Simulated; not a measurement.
```yaml
crystal:
  lattice:
    - [8.97138, 0.00000, 0.00000]
    - [0.00000, 7.43909, 0.00000]
    - [0.00000, 0.00000, 5.52466]
  atoms:
    - { symbol: Al, position: [0.00000, 0.50000, 0.00000] }
    - { symbol: Al, position: [0.50000, 0.00000, 0.00000] }
    - { symbol: Al, position: [0.00000, 0.50000, 0.50000] }
    - { symbol: Al, position: [0.50000, 0.00000, 0.50000] }
    - { symbol: Al, position: [0.00000, 0.81254, 0.75000] }
    - { symbol: Al, position: [0.50000, 0.31254, 0.75000] }
    - { symbol: Al, position: [0.00000, 0.18746, 0.25000] }
    - { symbol: Al, position: [0.50000, 0.68746, 0.25000] }
    - { symbol: Gd, position: [0.31689, 0.65687, 0.75000] }
    - { symbol: Gd, position: [0.81689, 0.15687, 0.75000] }
    - { symbol: Gd, position: [0.31689, 0.34313, 0.25000] }
    - { symbol: Gd, position: [0.81689, 0.84313, 0.25000] }
    - { symbol: Gd, position: [0.18311, 0.84313, 0.25000] }
    - { symbol: Gd, position: [0.68311, 0.34313, 0.25000] }
    - { symbol: Gd, position: [0.18311, 0.15687, 0.75000] }
    - { symbol: Gd, position: [0.68311, 0.65687, 0.75000] }
```

Space group Cmcm; a cell that goes back to a database of computed crystals (as listed there, or changed since), not necessarily the ambient phase; spin-polarised.

The calculation used DFT PBEsol, scalar-relativistic, plane waves, PAW.

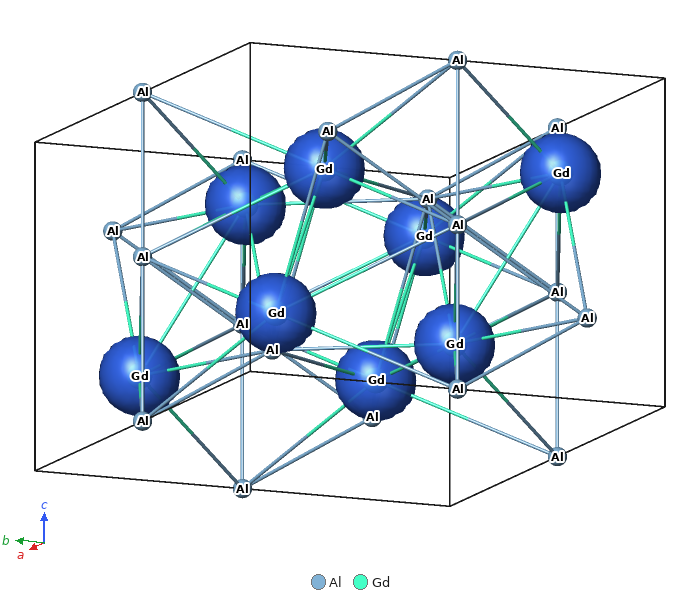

GdAl. Isosurfaces of the magnetisation density (up minus down) at +1.5 (blue) and −1.5 e/Å³ (red), seen at an oblique angle. Sticks mark near contacts.

In a PAW calculation such maps are meaningful between the atoms, not at the nuclei.

Describe the spin distribution.

Answer. The largest spin moments sit on Gd: +7.0 μB (×8) in one cell of 16 atoms: parallel moments (a ferromagnetic arrangement) in this solution. The cell of the calculation (8 atoms) carries 28.9 μB of net spin moment. Only one sign reaches the isovalue.

Timing: the PBEsol cell relaxation behind this (8 atoms in its input) took 1.8 min (wall time) on 8 threads of Arm Neoverse V1, with a peak memory of 1.5 GiB. Launch command: `dft run input.yaml --threads 8 --pin off --max-ram 14336MiB --backend cpu --events-out ev --progress --plain --runs-dir out`. The host was shared with other jobs. The program was a development build.
